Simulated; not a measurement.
System: ScCuO₂, space group R-3m, 4 atoms in the primitive cell. The cell is scaled at fixed shape and fractional positions. At 13.01 Å³/atom, a = 3.237 Å, c = 17.202 Å (hexagonal axes). Level of theory: PBEsol, all-electron LAPW, no spin polarisation, no spin-orbit coupling, 12×12×12 k mesh.

At −1.3 GPa the lowest conduction levels at the points plotted lie 2.56 eV (Γ) and 2.07 eV (L) above the valence top at L.

Q: How does each level move from −10.3 GPa to 3.7 GPa?

A: Γ rises by 0.37 eV and L stays within 0.01 eV. Straight lines through the points have slopes of +27 at Γ and 0 at L (meV per GPa).

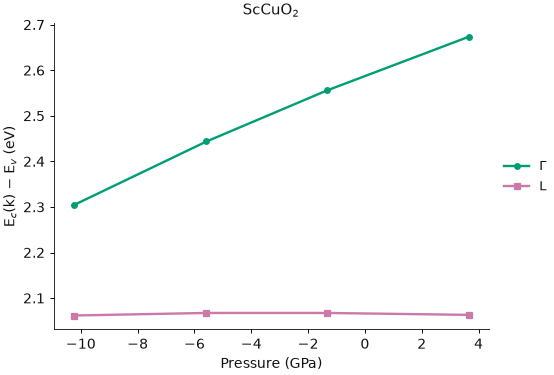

Lowest conduction level at Γ, counted from the valence-band top at L, and the lowest one over the whole k mesh, at L. In reduced coordinates of the cell that was run, L is (0.5, 0, 0).

```
 pressure  Γ (eV)  L (eV)  volume (Å³/atom)
−10.3 GPa    2.30    2.06             13.52
 −5.6 GPa    2.44    2.07             13.01
 −1.3 GPa    2.56    2.07             12.62
  3.7 GPa    2.67    2.06             12.24
```

LDA, GGA and most meta-GGA functionals understate gaps.

Cost: 4 timed runs behind this (inputs of 4 atoms) needed 3.1 to 3.3 min of wall time each, on one thread of Arm Neoverse V2. Launch command: `dft run input.yaml --threads 1 --pin off --max-ram 4096MiB --backend cpu --events-out ev --progress --plain --runs-dir out`. The hosts were shared, so the times are rough. The program was a development build.
